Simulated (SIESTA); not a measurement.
# A series of single points on GaAs

System: GaAs (4 atoms in the cell).
Method: Kohn-Sham DFT of a periodic cell, SVWN5, PseudoDojo 0.4 standard NC, numerical atomic orbitals, no spin polarisation (SIESTA 5.4.2).

The 7 runs differ only in the geometry, by an even scaling of the cell at fixed fractional positions. The structure derives from a Materials Project entry.

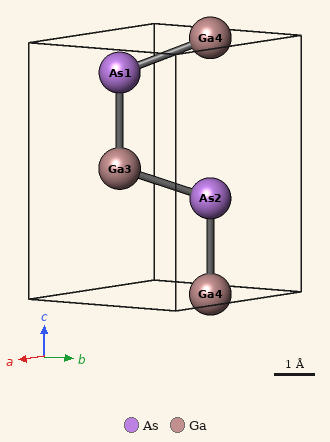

Figure 1. The structure of run 4 (ball-and-stick view of the cell of the calculation, seen at an oblique angle; atoms are numbered from 1 in the order of the input).

### Input of run 4
```
SystemName                      GaAs
SystemLabel                     GaAs
NumberOfSpecies                 2
NumberOfAtoms                   4
%block ChemicalSpeciesLabel
  1  33 As
  2  31 Ga
%endblock ChemicalSpeciesLabel

LatticeConstant                 1.0 Ang
%block LatticeVectors
     3.9935904432     0.0000000000     0.0000000000
    -1.9967952216     3.4585507761     0.0000000000
     0.0000000000     0.0000000000     6.5861091900
%endblock LatticeVectors
AtomicCoordinatesFormat         Fractional
%block AtomicCoordinatesAndAtomicSpecies
     0.6666666667     0.3333333333     0.8740159000  1  As
     0.3333333333     0.6666666667     0.3740159000  1  As
     0.6666666667     0.3333333333     0.4999841000  2  Ga
     0.3333333333     0.6666666667     0.9999841000  2  Ga
%endblock AtomicCoordinatesAndAtomicSpecies

%block kgrid.MonkhorstPack
    8   0   0  0.0
    0   8   0  0.0
    0   0   4  0.0
%endblock kgrid.MonkhorstPack
%block XC.Mix
  2
  LDA LIBXC-00-LDA_X 1.0 0.0
  LDA LIBXC-00-LDA_C_VWN 0.0 1.0
%endblock XC.Mix
PAO.BasisSize                   DZP
PAO.EnergyShift                 0.002 Ry
Mesh.Cutoff                     800 Ry
OccupationFunction              FD
ElectronicTemperature           0.05 eV
MaxSCFIterations                120
SCF.MustConverge                false
SCF.Mixer.Method                Pulay
SCF.Mixer.Weight                0.25
SCF.Mixer.History               8
SCF.DM.Tolerance                5.0e-05
SCF.H.Tolerance                 1.0e-03 eV
WriteForces                     true
Charge.Mulliken                 end
%block PAO.Basis
  Ga 4
  n=4 0 2
    6.817 0.000
  n=4 1 2
    9.500 0.000
  n=3 2 1
    3.752
  n=4 2 1
    9.500
%endblock PAO.Basis
```

Command:
```bash
siesta GaAs.fdf > GaAs.out 2>&1
```

Run 6 differs from it as follows:
```diff
-     3.9935904432     0.0000000000     0.0000000000
-    -1.9967952216     3.4585507761     0.0000000000
-     0.0000000000     0.0000000000     6.5861091900
+     4.0461437125     0.0000000000     0.0000000000
+    -2.0230718563     3.5040632424     0.0000000000
+     0.0000000000     0.0000000000     6.6727784604
```

### Results, with one run withheld

```tsv
run	volume per atom (Å³)	free energy per atom, from the lowest run given (meV)	pressure (GPa)	gap on the mesh (eV)
1	21.377	15.93	4.49	0.73
2	21.832	5.84	2.65	0.55
3	22.287	0.70	1.01	0.38
4	22.742	0.00	−0.46	0.22
5	23.197	3.19	−1.74	0.07
6	23.652	?	?	?
7	24.106	19.45	−3.91	0.00
```

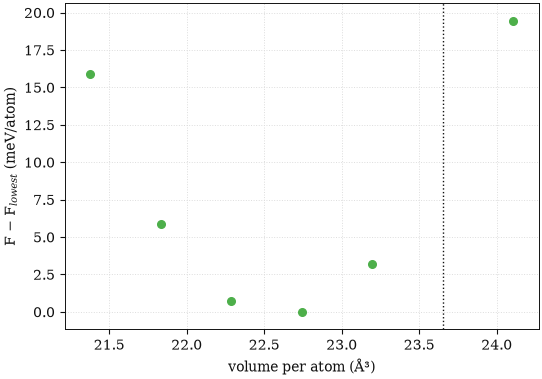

Figure 2. Free energy per atom of the runs given; the dotted line marks run 6.

What should run 6 give?

A cubic polynomial in V^(−2/3) (the Birch–Murnaghan form), fitted to the 6 runs given, misses them by at most 0.01 meV per atom. With x = V^(−2/3) − 0.12525 Å⁻², it reads F = −0.20955 + 166.42 x + 7.189e+05 x² + 3.2678e+06 x³ (meV per atom). At run 6 it gives 9.81 meV per atom, and the run itself gives 9.79. The slope of the fit gives a pressure −dF/dV of −2.89 GPa there, and the run prints −2.89 GPa. The fit has its minimum at 22.591 Å³ per atom, where V d²F/dV² gives 70.9 GPa. Cell shape and fractional positions are held, so this is the stiffness under even scaling; the relaxed bulk modulus wasn't computed. The gap on the mesh lies between 0.00 eV (run 6) and 0.73 eV (run 1); run 6 has 0.00 eV. These are gaps of this functional on this mesh, which can miss the band edges; they aren't the measured gap.

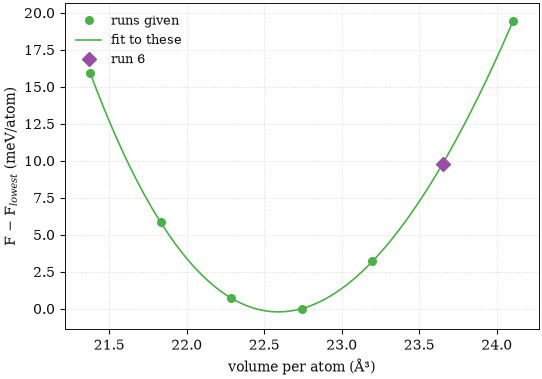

Figure 3. The fit and the withheld run.

### Some lines of the output (run 6)
```
[...]
outcell: Cell volume (Ang**3)        :     94.6063
stepf: Fermi-Dirac step function
siesta: Etot    =     -9923.605140
siesta: FreeEng =     -9923.605446
        iscf     Eharris(eV)        E_KS(eV)     FreeEng(eV)     dDmax    Ef(eV) dHmax(eV)
siesta: E_KS(eV) =            -9923.9079
siesta: E_KS - E_eggbox =     -9923.9079
siesta: Etot    =     -9923.907939
siesta: FreeEng =     -9923.908821
siesta:         Fermi =      -5.177660
siesta: Cell volume =         94.606276 Ang**3
    Orbital volume contribution        =           5.760685 eV
```

Notes on the run: xc_check: WARNING: Pseudopotential generated with LDA PW92 functional. With a small basis of atomic orbitals these values can differ much from converged plane-wave results.

Run times: 7 timed runs behind this (SVWN5 single point; inputs of 4 atoms) took 1.8 to 2.1 min of wall time each (median 2 min), on one thread of Arm Neoverse V2. Launch command of the longest: `siesta < GaAs.fdf > GaAs.out 2>&1`. The hosts were shared with other jobs.
